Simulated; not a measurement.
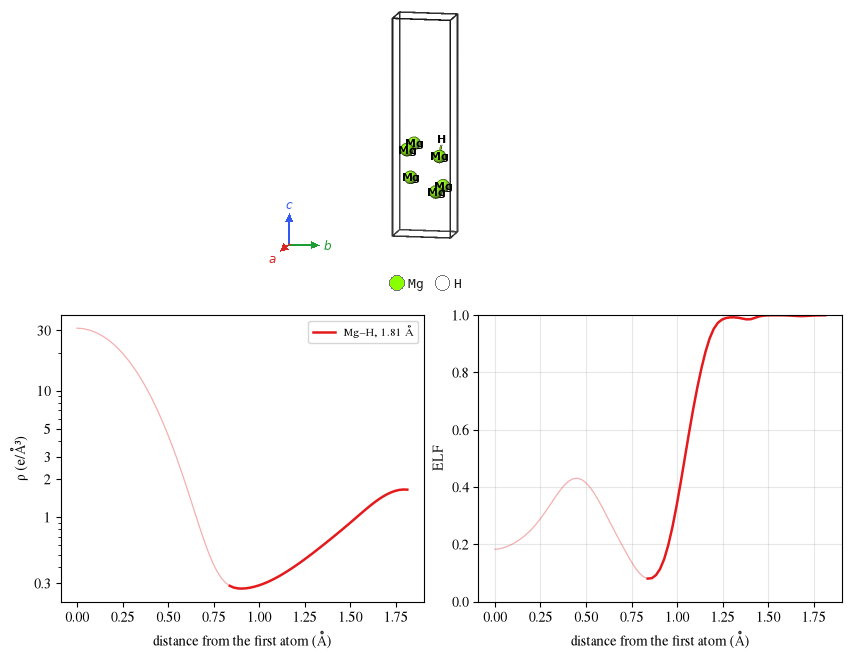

*Mg4H (slab). Valence charge density (pseudo) and electron localisation function along straight lines between neighbouring atoms. Thin, pale parts lie inside the atomic spheres. The structure is drawn too.*

Relaxed with some atoms or directions held in place (force components of up to 0.7 eV/Å remain); computed without spin polarisation.

All numbers below come from an electronic-structure code, DFT PBEsol, scalar-relativistic, plane waves, PAW.

In a PAW calculation such maps are meaningful between the atoms, not at the nuclei.

> What can be read from the curves?

Mg–H (1.81 Å): ρ is about 0.27 e/Å³ halfway; the ELF climbs to about 1 towards the hydrogen.

The PBEsol relaxation behind this (5 atoms in its input) took 31 s of wall time on one thread of Intel Xeon Platinum 8488C (Sapphire Rapids). The host was shared, and the program was a development build.
